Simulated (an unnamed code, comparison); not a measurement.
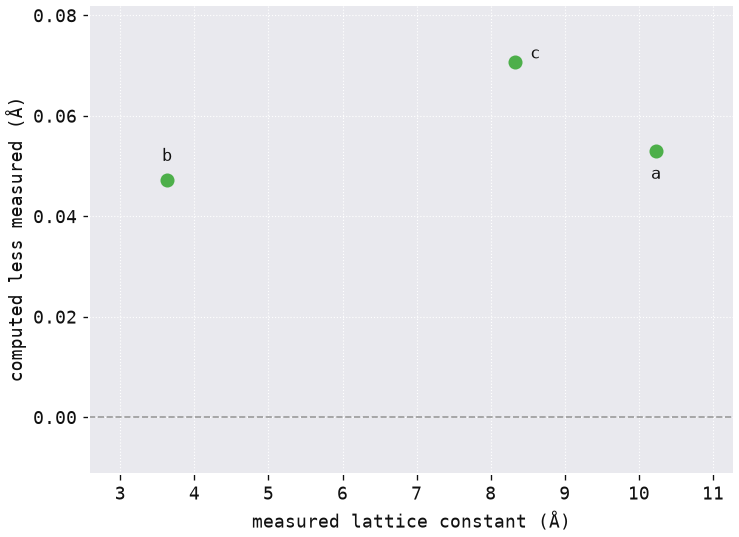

Comparison of calculated and measured values of the lattice constant for NbSb₂ (monoclinic marcasite-type), space group C2/m (No. 12). The deviations are plotted against the measured values.

The measurement: powder XRD, Rietveld; ceramic.

The mean deviation, computed less measured, is 0.06 Å and the mean absolute deviation 0.06 Å; every computed value is too high. The largest miss is that of c: 8.40 computed against 8.33 Å measured. The values, computed (measured): a 10.28 (10.23); b 3.68 (3.63); c 8.40 (8.33).

Method: density functional and related methods for the ideal system with static nuclei, beside a published experiment (unnamed code).

| setting | value |
| --- | --- |
| measurement temperature | 300 K |
| method | r2SCAN |
| wave cutoff | 500 eV |
| k mesh | 10x10x6 |

Notes kept with the whole set of runs made for this paper; some concern runs or levels that aren't shown here:
- Cells, moduli and phonons were computed without spin-orbit coupling.

Cost: 7 of the runs behind this (unnamed code; inputs of 6 atoms) took 5.9 s to 6.5 min of wall time each (median 2.8 min), on 4 to 8 threads of Intel Xeon at 2.7 GHz (where recorded). Some hosts were shared, so the times are rough. The unnamed code was a development build.
